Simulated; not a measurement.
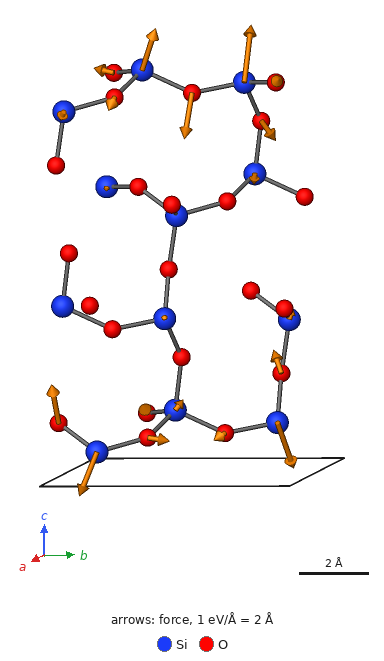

Starting geometry of a slab of composition Si6O11 (cut from the P3_121 phase) with the computed forces as orange arrows. Style: ball-and-stick. Shown: the cell of the calculation, outlined in the plane, without the vacuum (origin shifted), slightly off an axis.

Case: (2 0 1) slab, atoms relaxed. The slab is the (2 0 1) face of SiO2.

Computed with DFT PBEsol, scalar-relativistic, plane waves, PAW.

The input:
```yaml
crystal:
  lattice:
    - [4.9474804605, 0.0, 0.0]
    - [-2.4737402302, 6.9251051243, 0.0]
    - [0.0, 0.0, 26.0206390293]
  atoms:
    - { symbol: Si, position: [0.1121440168, 0.694357998, 0.2882327368] }
    - { symbol: O, position: [0.7205686946, 0.1204866978, 0.2970180984] }
    - { symbol: O, position: [0.9967281415, 0.8716470461, 0.3008300426] }
    - { symbol: Si, position: [0.6246832586, 0.3085937886, 0.3059512256] }
    - { symbol: O, position: [0.4336748839, 0.7455405311, 0.3110724086] }
    - { symbol: O, position: [0.9086757854, 0.4967008794, 0.3148843528] }
    - { symbol: Si, position: [0.7263798074, 0.9228295792, 0.3236697144] }
    - { symbol: O, position: [0.4189333718, 0.2796930717, 0.3558630662] }
    - { symbol: O, position: [0.7564278774, 0.9546820828, 0.3854052346] }
    - { symbol: Si, position: [0.4207378054, 0.3115455753, 0.4175985864] }
    - { symbol: O, position: [0.0291624832, 0.737674275, 0.426383948] }
    - { symbol: O, position: [0.3053219301, 0.4888346234, 0.4301958922] }
    - { symbol: Si, position: [0.9332770472, 0.9257813659, 0.4353170752] }
    - { symbol: O, position: [0.7422686726, 0.3627281083, 0.4404382582] }
    - { symbol: O, position: [0.217269574, 0.1138884567, 0.4442502024] }
    - { symbol: Si, position: [0.034973596, 0.5400171564, 0.453035564] }
    - { symbol: O, position: [0.7275271605, 0.8968806489, 0.4852289158] }
    - { symbol: O, position: [0.065021666, 0.57186966, 0.5147710842] }
    - { symbol: Si, position: [0.729331594, 0.9287331525, 0.546964436] }
    - { symbol: O, position: [0.3377562718, 0.3548618523, 0.5557497976] }
    - { symbol: O, position: [0.6139157187, 0.1060222006, 0.5595617418] }
    - { symbol: Si, position: [0.2418708358, 0.5429689431, 0.5646829248] }
    - { symbol: O, position: [0.0508624612, 0.9799156856, 0.5698041078] }
    - { symbol: O, position: [0.5258633626, 0.7310760339, 0.573616052] }
    - { symbol: Si, position: [0.3435673846, 0.1572047337, 0.5824014136] }
    - { symbol: O, position: [0.0361209491, 0.5140682262, 0.6145947654] }
    - { symbol: O, position: [0.3736154546, 0.1890572372, 0.6441369338] }
    - { symbol: Si, position: [0.0379253827, 0.5459207297, 0.6763302856] }
    - { symbol: O, position: [0.6463500604, 0.9720494295, 0.6851156472] }
    - { symbol: O, position: [0.9225095073, 0.7232097779, 0.6889275914] }
    - { symbol: Si, position: [0.5504646244, 0.1601565203, 0.6940487744] }
    - { symbol: O, position: [0.3594562498, 0.5971032628, 0.6991699574] }
    - { symbol: O, position: [0.8344571512, 0.3482636111, 0.7029819016] }
    - { symbol: Si, position: [0.6521611732, 0.7743923109, 0.7117672632] }
basis:
  ecutwfc: 420
kpoints:
  mp_grid: { grid: [6, 4, 1] }
hamiltonian:
  xc: pbesol
scf:
  occupations: { method: gaussian, width: 0.05 }
output:
  forces: true
  eigenvalues: true
  write_density: true
  write_potential: true
  elf: true
  volumetric_format: npy
relax:
  adjacent_minimum: "off"
  f_tol: 0.02
  max_steps: 60
efield:
  axis: 3
  dipole_correction: true
  ramp_width: 0.04
```

Command:
```bash
dft run input.yaml --threads 4 --pin off --max-ram 10240MiB --backend cpu --events-out ev --progress --plain --runs-dir out
```

### What follows when this structure is relaxed?

It isn't relaxed: the largest force vector, on Si atoms, is 0.94 eV/Å. The final displacements have little in common with the starting forces (cosine between the two patterns −0.06). The energy falls by 2.793 eV per cell of the calculation in 16 accepted moves (18 points after the start). The largest force component goes from 0.77 to 0.0096 eV/Å. The line search rejected the trial steps at points 13, 17 of the run, counted from 0. The largest moves relative to the structure's centre, 1.09 Å, are those of O6 and O29. O29 goes at 30° to the normal (−c side). Largest moves by element: O 1.09 Å, Si 0.69 Å. The cell doesn't change. Near-neighbour distances that change, for instance: Si1–Si4 3.078 → 2.294 Å, O29–Si31 1.623 → 1.680 Å, O29–Si34 1.619 → 1.670 Å, O8–Si10 1.623 → 1.653 Å. Bond angles that change, for instance: Si1–O6–Si4 143.3° → 86.5°, Si22–O20–Si25 143.3° → 164.5°, Si13–O11–Si16 143.3° → 157.0°.

The PBEsol relaxation behind this (34 atoms in its input) took 8.5 min of wall time on 4 threads of Intel Xeon 6975P-C (Granite Rapids), with a peak memory of 3 GiB. The host was shared with other jobs. The program was a development build.
